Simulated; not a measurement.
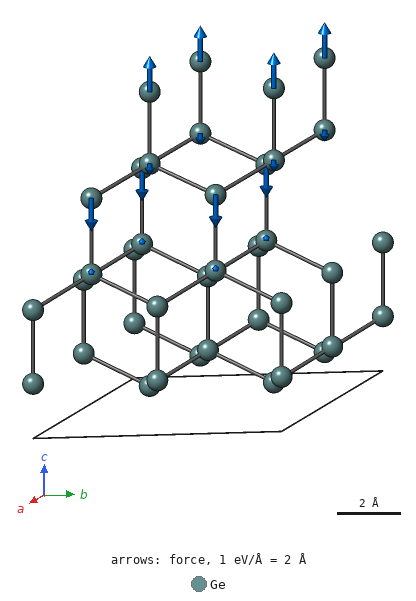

Starting geometry of a slab of composition Ge (cut from the Fd-3m phase) with the computed forces as blue arrows. Style: ball-and-stick. Shown: the 2 × 2 repeat of the cell, outlined in the plane, without the vacuum, slightly off an axis.

Case: Ge put at a top Ge site. The slab is the (1 1 1) face of Ge with Ge on it. 3 atoms are held fixed.

Theory: DFT PBEsol, scalar-relativistic, plane waves, PAW. Settings: plane-wave cutoff 420 eV; k-point mesh 9 × 9 × 1; occupations gaussian; smearing width 0.1 eV; no spin polarisation; dipole correction; atoms relaxed in a fixed cell; force threshold 0.03 eV/Å; at most 70 steps.

### What follows when this structure is relaxed?

It isn't relaxed: the largest force vector, on a Ge atom, is 0.60 eV/Å. The final displacements follow the starting forces only in part (cosine between the two patterns 0.81). The atom that moves furthest is a Ge atom (0.11 Å along the normal (+c)). The cell doesn't change. Among the contacts that change: Ge–Ge 2.400 → 2.473 Å, Ge–Ge 2.531 → 2.486 Å, Ge–Ge 2.443 → 2.470 Å. After 2 accepted moves (3 points after the start) the energy has fallen by 40.8 meV per cell of the calculation. The largest force component left free by the constraints goes from 0.6 to 0.012 eV/Å. 1 step only repeated the SCF at the same geometry. Cost: 21 s on 2 threads of Intel(R) Xeon(R) 6975P-C (Granite Rapids), with other jobs on the host, peak memory 0.74 GiB.

Limits of the set-up: the periodic images lie only 4.0 Å apart, so the values are limited by the cell's size.
